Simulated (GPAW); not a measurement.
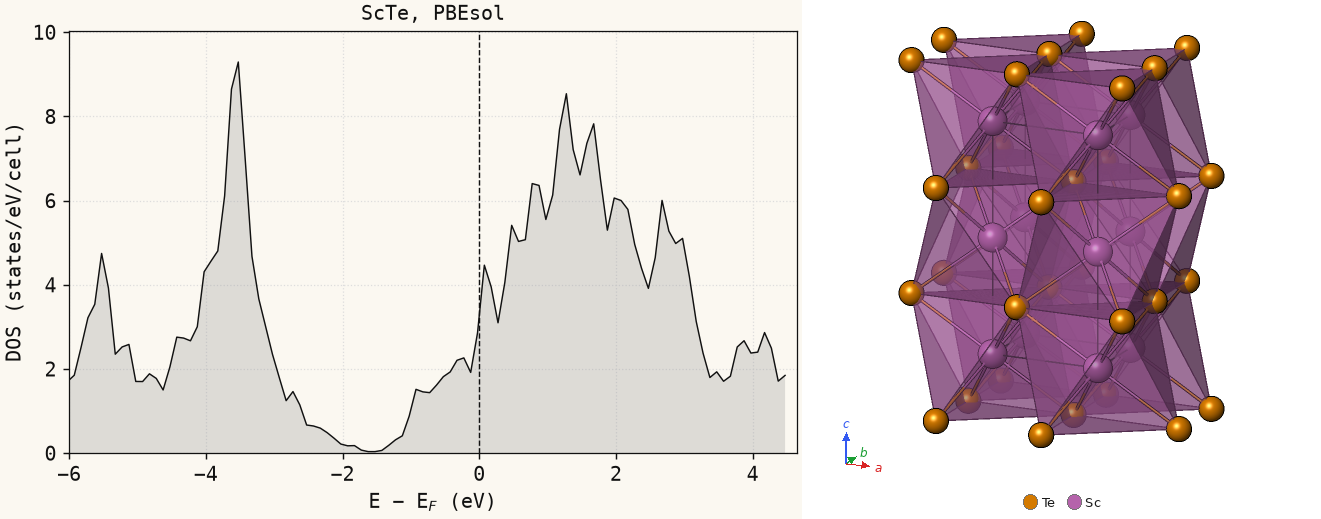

Density of states, beside the structure. Energies are counted from the Fermi level.

Calculation on NiAs-type ScTe, space group P6_3/mmc (No. 194), 4 atoms in the cell; a = 4.122 Å, c = 6.735 Å (hexagonal axes).

Method: PBEsol, PAW data sets generated in the run's folder for this functional, no spin polarisation, no spin-orbit coupling, 8×8×4 k mesh in the self-consistent step, 600 eV cutoff, Gaussian smearing of 0.1 eV (GPAW).

Q: Metal or insulator, and how many states lie at the Fermi level?

A: It is a metal. The density of states is about 3.3 per eV and cell at the Fermi level (mean within 0.1 eV) and changes fast nearby: within 0.3 eV it runs from 1.9 to 4.5 per eV and cell.

The density of states was taken on a 12×12×6 mesh with a broadening of 0.1 eV. Spin-orbit coupling is left out, which matters for Te.

The GPAW run behind this (4 atoms in its input) needed 5.3 min of wall time on one thread of Arm Neoverse V1. The host was shared, so the time is rough.
